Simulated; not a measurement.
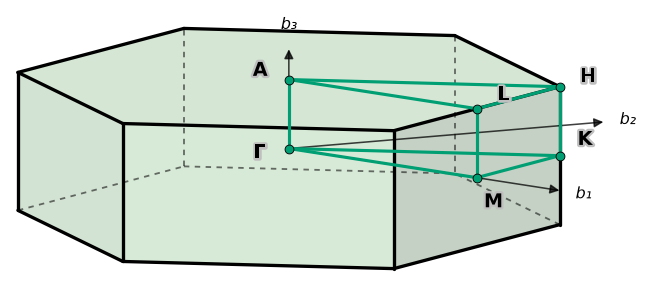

For Tl2Te, the geometry relaxed with DFT PBE, scalar-relativistic, plane waves, PAW; the starting structure was generated, so it need not be a known form of this composition: the first Brillouin zone and its special points. The drawing is computed from the coordinates (standard cell, symmetry found to 0.002 Å).

Space group P6/mmm, No. 191; a = 3.391 Å, b = 3.391 Å, c = 9.865 Å, α = 90.00°, β = 90.00°, γ = 120.00°.

Labels and path follow the convention of Hinuma et al. (2017), as computed by seekpath; the arrows show the directions of the reciprocal primitive vectors b₁, b₂, b₃, in which coordinates are given; lengths include the factor 2π.

List the special points with their coordinates and distances from Γ.

| point | k₁ | k₂ | k₃ | length of k (1/Å) |
| --- | --- | --- | --- | --- |
| Γ | 0 | 0 | 0 | 0.000 |
| A | 0 | 0 | 1/2 | 0.318 |
| K | 1/3 | 1/3 | 0 | 1.235 |
| H | 1/3 | 1/3 | 1/2 | 1.276 |
| M | 1/2 | 0 | 0 | 1.070 |
| L | 1/2 | 0 | 1/2 | 1.116 |

What is the zone's volume?

(2π)³ over the primitive cell's volume of 98.24 Å³: 2.53 Å⁻³.

The PBE cell relaxation behind this (3 atoms in its input) took 3.5 min on one thread of Intel Xeon Platinum 8488C (Sapphire Rapids), with a peak memory of 0.6 GiB. Command: `dft run input.yaml --threads 1 --pin off --max-ram 2048MiB --backend cpu --events-out ev --progress --plain --runs-dir out`. The host was shared, so the time is rough. The program was a development build.
